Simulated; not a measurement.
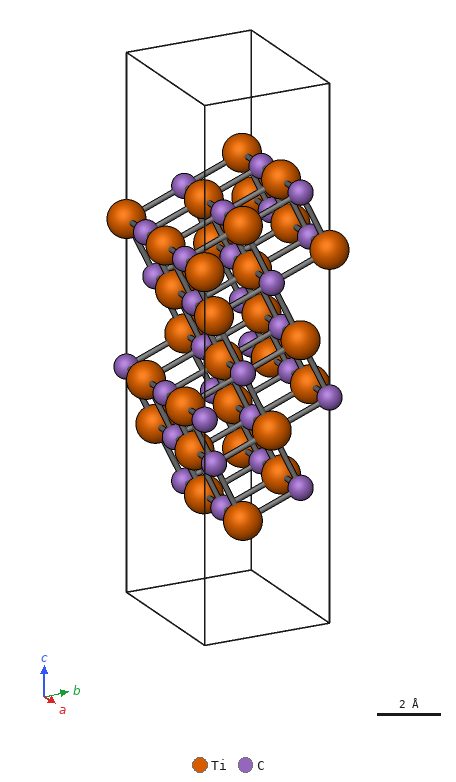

Figure 1. The structure (ball-and-stick view of the 2 × 1 repeat of the cell, with the vacuum cut short, seen slightly off an axis). An atom can appear more than once, as a periodic image.

# TiC: single-point calculation (part 1 of 2)

The run: single-point calculation of TiC (slab, 24 atoms in the cell). Method and program: DFT PBEsol, scalar-relativistic, plane waves, PAW, no spin polarisation.

The structure derives from an entry of the Crystallography Open Database. It belongs to a series of runs on one base structure; here: (2 1 0) slab cut from the bulk. Figures and captions count atoms from 1; the log counts them from 0 in places.

**The program's output**
```
Warning: crystal.symmetry: narrowed to the stabiliser of the k-point mesh — unitary ops 2 → 1; excluded 1 operation that carries a point of the 9×7×1 mesh (shift [0, 0, 0]) off the mesh (the run samples exactly the mesh kpoints.mp_grid names, as under crystal.symmetry.detect: false, and its converged state has the mesh's symmetry, not the crystal's; ε∞, the Born charges and the force constants of a linear response (`dielectric:` by the response, `phonons.method: dfpt`) are averaged over those of the crystal's operations that the state keeps within a tolerance, where `mesh_tensors`, `unaveraged_element` or `gamma_mean_max_change_ev_ang2` stands beside them; a row that `dielectric.field_direction` solves alone is averaged likewise, with nothing beside; a Γ-centred mesh of equal divisions is mapped onto itself by every operation and keeps the whole group, as does a half-shifted one under kpoints.further_shifts: images)
Engine: dft, aarch64-unknown-linux-gnu
Pseudopotentials: kind: paw
Pseudopotential: Ti, paw, valence charge 12, recommended cutoff 420 eV (normal), Ti.paw
Pseudopotential: C, paw, valence charge 4, recommended cutoff 420 eV (normal), C.paw
Functional definition: PBEsol
  exchange = pbesol_x
  correlation = pbesol_c
Crystal: 24 atoms, lattice volume = 526.766 Å³
Basis set: ecut = 420 eV, 10307 PW (Γ), exchange–correlation on 60×72×360 points (8 copies of the dense FFT grid, shifted against one another)
Bands: 120, of which v1, the nominal top of the filled ones, is band 96 counted from 1 (95 counted from 0)
Symmetry: 1 space group operations
k-points: 32 of 63 (time reversal used)
Non-local potential: Ti, projectors of the file, l = 0: 3, l = 1: 2, l = 2: 3, l = 3: 1
Non-local potential: C, projectors of the file, l = 0: 2, l = 1: 2, l = 2: 1
PAW form: soft (Blöchl's): semilocal exchange-correlation on the pseudo side does not see the compensation charge
PAW frozen core: Ti, regenerated for the run's functional, and the local potential with it (the file was generated under x = pbe(κ = 0.804, μ = 0.2195149727645171), c = pbe(β = 0.06672455060314922))
PAW frozen core: C, regenerated for the run's functional, and the local potential with it (the file was generated under x = pbe(κ = 0.804, μ = 0.2195149727645171), c = pbe(β = 0.06672455060314922))
PAW one-centre angular grid: Ti, 590 points (default); XC on 64 Gauss nodes
PAW one-centre angular grid: C, 110 points (default); XC on 64 Gauss nodes
Initial density: superposition of atomic densities (neutral atoms: chi_scale 0, normalization atom), corrected by the library's trained network
Initial wavefunctions: pseudopotential atomic-orbital guess
Functional: x = pbesol(κ = 0.804, μ = 0.12345679012345678), c = pbesol(β = 0.046)
SCF iter   1: F=—  HF=-32660.170074 eV  |F-HF|=—  |Δ(HF+E_count)|=         —  Δρ=7.04e-3  dr2=3.92e-1  ethr=1.77e-3  p=0.000 e·Å  D=4.14e-14 V/Å  ΔV_dip=-0.00 eV  dr2_dipole=4.53e-8  V_vac-E_F(+/−)=3.95/3.95 eV  ⟨swp⟩=7.2  Hψ=17753  notcnv=0
efield: sawtooth ramp at fractional position 0.9800 (placed from the atoms, in the widest stretch of the axis that holds none; the zero of the levels goes with the place), width 0.0400; the density the first Hamiltonian is built on has a dipole p = 0.000 e·Å; the dipole correction subtracts the counter field D = 4.14e-14 V/Å, which shifts the + side's vacuum level by -0.00 eV against the − side's; the planar-averaged density in the ramp window peaks in size at 3.3e-5 e/Å³
preconditioner: auto → LDOS  [metal: Δε(μ)=0.029 eV  Ē_g=6.311 eV  σ=0.100 eV  W_gap=0.16  n_scr=100 (ndim 8)  ℏωp=15.9 eV  f_vac=0.484  D(μ)=6.27/eV (n_scr^D=20)  β→1.0]
SCF iter   2: F=—  HF=-32660.142720 eV  |F-HF|=—  |Δ(HF+E_count)|=   2.74e-2  Δρ=5.38e-3  dr2=1.92e-1  ethr=2.04e-4  p=-0.000 e·Å  D=-4.07e-5 V/Å  ΔV_dip=0.00 eV  dr2_dipole=2.62e-7  V_vac-E_F(+/−)=3.86/3.86 eV  ⟨swp⟩=2.0  Hψ=6210  notcnv=0  defer=510
SCF iter   3: F=—  HF=-32660.109617 eV  |F-HF|=—  |Δ(HF+E_count)|=   3.31e-2  Δρ=1.49e-3  dr2=1.43e-2  ethr=1.00e-4  p=0.000 e·Å  D=2.72e-5 V/Å  ΔV_dip=-0.00 eV  dr2_dipole=3.06e-8  V_vac-E_F(+/−)=3.90/3.90 eV  ⟨swp⟩=2.0  Hψ=5108  notcnv=0  defer=510
SCF iter   4: F=—  HF=-32660.107306 eV  |F-HF|=—  |Δ(HF+E_count)|=   2.31e-3  Δρ=2.27e-4  dr2=3.89e-4  ethr=7.44e-6  p=0.000 e·Å  D=2.54e-6 V/Å  ΔV_dip=-0.00 eV  dr2_dipole=1.89e-8  V_vac-E_F(+/−)=3.90/3.90 eV  ⟨swp⟩=2.4  Hψ=5208  notcnv=0  defer=510
SCF iter   5: F=—  HF=-32660.107451 eV  |F-HF|=—  |Δ(HF+E_count)|=   1.44e-4  Δρ=1.09e-4  dr2=9.94e-5  ethr=2.02e-7  p=-0.000 e·Å  D=-2.60e-6 V/Å  ΔV_dip=0.00 eV  dr2_dipole=4.31e-9  V_vac-E_F(+/−)=3.90/3.90 eV  ⟨swp⟩=2.8  Hψ=6872  notcnv=0  defer=510
SCF iter   6: F=—  HF=-32660.107465 eV  |F-HF|=—  |Δ(HF+E_count)|=   1.42e-5  Δρ=3.18e-5  dr2=6.77e-6  ethr=5.17e-8  p=0.000 e·Å  D=1.31e-6 V/Å  ΔV_dip=-0.00 eV  dr2_dipole=4.87e-9  V_vac-E_F(+/−)=3.90/3.90 eV  ⟨swp⟩=2.3  Hψ=6040  notcnv=0  defer=509
SCF iter   7: F=—  HF=-32660.107473 eV  |F-HF|=—  |Δ(HF+E_count)|=   8.55e-6  Δρ=1.57e-5  dr2=1.71e-6  ethr=3.52e-9  p=-0.000 e·Å  D=-8.70e-7 V/Å  ΔV_dip=0.00 eV  dr2_dipole=4.98e-10  V_vac-E_F(+/−)=3.90/3.90 eV  ⟨swp⟩=2.3  Hψ=6085  notcnv=0  defer=509
SCF iter   8: F=—  HF=-32660.107474 eV  |F-HF|=—  |Δ(HF+E_count)|=   3.38e-7  Δρ=5.05e-6  dr2=1.41e-7  ethr=8.89e-10  p=-0.000 e·Å  D=-4.11e-8 V/Å  ΔV_dip=0.00 eV  dr2_dipole=2.13e-10  V_vac-E_F(+/−)=3.90/3.90 eV  ⟨swp⟩=2.6  Hψ=6798  notcnv=0  defer=509
SCF iter   9: F=-32660.107474 eV  HF=-32660.107474 eV  |F-HF|=1.22e-8  |Δ(HF+E_count)|=   8.35e-8  Δρ=1.33e-6  dr2=1.03e-8  ethr=5.21e-11  p=0.000 e·Å  D=1.78e-8 V/Å  ΔV_dip=-0.00 eV  dr2_dipole=3.53e-11  V_vac-E_F(+/−)=3.90/3.90 eV  ⟨swp⟩=22.3  Hψ=32727  notcnv=0
SCF 1 converged in 9 iterations: F = -32660.107474 eV  dr2 = 1.03e-8
  greatest PAW one-centre occupation: 0.999 electrons in one spin orbital (limit 2), on the Ti atom at site 4 (counted from 0), in its partial waves of l = 0
WARN: The output density's exchange-correlation potential varies sharply where the density is thin. Do not read a vacuum level from v_tot or v_xc, or from such a field of the output density. On a cell that repeats whose density bears no net charge and no dipole along the vacuum's axis use v_es (v_loc + v_h of the components); under efield.dipole_correction with no amplitude use v_es + v_field, which holds any external_charges[].barrier, or the levels of the report's work_function block, which leave it out; under a non-zero efield.amplitude the vacuum is tilted and has no level; on a cell that repeats and bears such a dipole with no correction it is tilted too, and efield.dipole_correction with no amplitude gives each side of its ramp a level where efield: is served; in a cell that repeats whose density bears a net charge (total_charge, or a fill off its count) it is curved and has none; of a slab under crystal.periodic whose density bears no net charge use v_es, which has a level on each side, short of where the two are joined; of another it falls or rises all the way out and has none; of a slab beside external_charges read slab_vacuum_level instead, which it has where they leave it neutral. The grid or the basis barely resolves most such structure, and the values can differ between equally converged runs; as a rule a tighter scf.convergence.dr2_threshold does not remove it. Where the density itself ripples (under the LDA too) a higher basis.ecutwfc lessens it. The files hold the spikes' plane waves up to the density's cutoff. Files: v_tot_of_output_density and the like, and their columns of v_z.tsv (output.write_potential); v_xc_of_output_density and the like, and their columns of v_comp_z.tsv (output.write_potential_components). Measured: with its Gaussian average of σ = 0.25 Å subtracted twice, the exchange-correlation potential is over 0.1 eV at 155 of the grid points where the equally averaged density (valence and model cores) is under 1e-3 e/Å³, and 0.182 eV at the most among them, at an averaged density of 5.0e-8 e/Å³. The input density's (outcome.potential() and, of a run that writes arrays, v_tot and v_xc) is over 0.1 eV, so measured, at 20 points of its own thin density, 0.126 eV at the most. See output.write_potential in the manual, Limitations
SCF converged after 9 iterations
Free energy (F): -32660.107474 eV
Harris-Foulkes:  -32660.107474 eV  (|F-HF|=1.22e-8)
Internal energy: -32660.078178 eV  (E = F + TS)
E sigma→0 (E₀):  -32660.092826 eV
Entropy (-TS):   -0.029296 eV (-1.221 meV/atom)
Fermi energy:    4.681627 eV
Dipole field:    D = -0.000005 V/Å  (p = -0.000014 e·Å, saw-weighted, corrected)
Work function:   Φ+ = 3.8981 eV   Φ− = 3.8980 eV
Levels:          The Fermi level and band energies are counted from a zero that moves with the ramp; work functions are not
--- Per-component energies (eV) ---
  E_band       = -3215.458668
  E_kinetic    = 4330.128575
  E_local      = -216966.997264  (includes V_loc(G=0)·N_el)
  E_nonlocal   = 406.376400
  E_hartree    = 106653.175014
  E_xc         = -1746.875810
  E_vxc        = -2188.898734  (∫ρ·V_xc dr)
  E_paw        = -13396.644836  (= ΣΔE_a)
  E_vpaw       = -2102.436911  (= ΣTr[D̂ρ^β])
  E_aug_tail   = 0.001654  (compensation charges beyond the density's cutoff)
  E_efield     = 0.000000  (sawtooth field / dipole correction)
  E_vefield    = 0.000000  (∫n·V_field dr)
  E_ewald      = 88058.832272
  E_core_change = 1.925818  (= ΣΔE_core)
  E_smearing   = -0.029296  (= −TS)
  E_closure    = -0.000000  (closes the sum)
  Σ components = -32660.107474   (vs F -32660.107474, Δ=0.00e0)
--- Forces (eV/Å), atoms counted from 1 ---
  atom   1  Ti     0.00200400     1.73485172     2.20340532
  atom   2  C      0.00496869     0.92621844    -0.17894368
  atom   3  Ti    -0.00503153    -1.67433672     1.53308717
  atom   4  C     -0.00084891    -1.38424127    -1.19145864
  atom   5  Ti    -0.00173881    -0.11626468    -0.74724821
  atom   6  C      0.00135273    -0.02765468    -1.44269081
  atom   7  Ti     0.00126970     0.18097095     0.50331986
  atom   8  C     -0.00070657     0.48053414    -0.59669738
  atom   9  Ti     0.00162481    -0.06454621     0.17721894
  atom  10  C      0.00020970    -0.03078026    -0.06718592
  atom  11  Ti    -0.00007038    -0.11749626    -0.01529185
  atom  12  C      0.00023226     0.01121253    -0.24364494
  atom  13  Ti     0.00007026     0.11749637     0.01529405
  atom  14  C     -0.00023115    -0.01121295     0.24364613
  atom  15  Ti    -0.00162401     0.06454536    -0.17721798
  atom  16  C     -0.00021011     0.03077917     0.06718753
  atom  17  Ti    -0.00126990    -0.18096811    -0.50332163
  atom  18  C      0.00070683    -0.48053073     0.59669560
  atom  19  Ti     0.00173823     0.11626408     0.74724835
  atom  20  C     -0.00135228     0.02765257     1.44269096
  atom  21  Ti     0.00503250     1.67433475    -1.53308584
  atom  22  C      0.00084676     1.38424050     1.19146084
  atom  23  Ti    -0.00200516    -1.73485274    -2.20340866
  atom  24  C     -0.00496733    -0.92621483     0.17894554
  max |Σ_I F_I| component: 4.73e-6 eV/Å
--- Stress (GPa, compression-positive) ---
       -4.715432       0.012191      -0.008624
        0.012191      -1.574932      -1.066412
       -0.008624      -1.066411      -2.808451
  P = ⅓ Tr σ = -3.0329 GPa (-30.329 kbar)
--- Band table (eV; the first three rows and the last of 32) ---
  k-point 0: bands = ["-51.8549", "-51.8549", "-51.5711", "-51.5702", "-51.5261", "-51.4707", "-51.4459", "-51.4421", "-51.4189", "-51.4151", "-51.3587", "-51.3584", "-28.4351", "-28.4348", "-28.2925", "-28.2923", "-28.1392", "-28.1219", "-28.1086", "-28.0774", "-28.0766", "-28.0540", "-28.0289", "-28.0272", "-28.0268", "-28.0038", "-28.0007", "-27.9715", "-27.9432", "-27.9428", "-27.8759", "-27.8749", "-27.8709", "-27.8496", "-27.8471", "-27.8413", "-27.8176", "-27.8059", "-27.7905", "-27.7824", "-27.7682", "-27.7441", "-27.7228", "-27.6921", "-27.6788", "-27.6659", "-27.6585", "-27.6562", "-7.5682", "-6.8918", "-6.0157", "-5.3529", "-5.2047", "-4.9921", "-4.8420", "-4.7766", "-4.6618", "-4.6409", "-4.1004", "-4.0909", "0.5549", "0.6129", "0.7756", "0.7980", "1.0495", "1.1146", "1.4399", "1.4416", "1.4425", "1.5880", "1.6827", "1.6945", "1.8084", "2.0682", "2.0837", "2.1351", "2.2657", "2.4355", "2.4898", "2.5861", "2.5931", "2.6756", "2.7977", "2.8121", "3.2781", "3.3407", "3.4172", "3.4867", "3.8624", "3.9375", "4.1650", "4.2978", "4.4060", "4.6399", "4.6482", "5.3919", "5.4207", "5.4820", "5.4906", "5.5175", "5.5698", "5.7734", "5.8793", "6.2020", "6.2675", "6.3113", "6.3396", "6.5859", "6.6413", "6.7861", "6.8058", "6.9895", "7.0260", "7.1861", "7.2645", "7.3333", "7.3400", "7.4121", "7.6035", "7.6454"]
```

Time and hardware: the PBEsol single point behind this (24 atoms in its input) needed 3.5 min of wall time on 2 threads of Arm Neoverse V2, with a peak memory of 1.8 GiB. Command: `dft run input.yaml --threads 2 --pin off --max-ram 5120MiB --backend cpu --events-out ev --progress --plain --runs-dir out`. The host was shared, and the program was a development build.
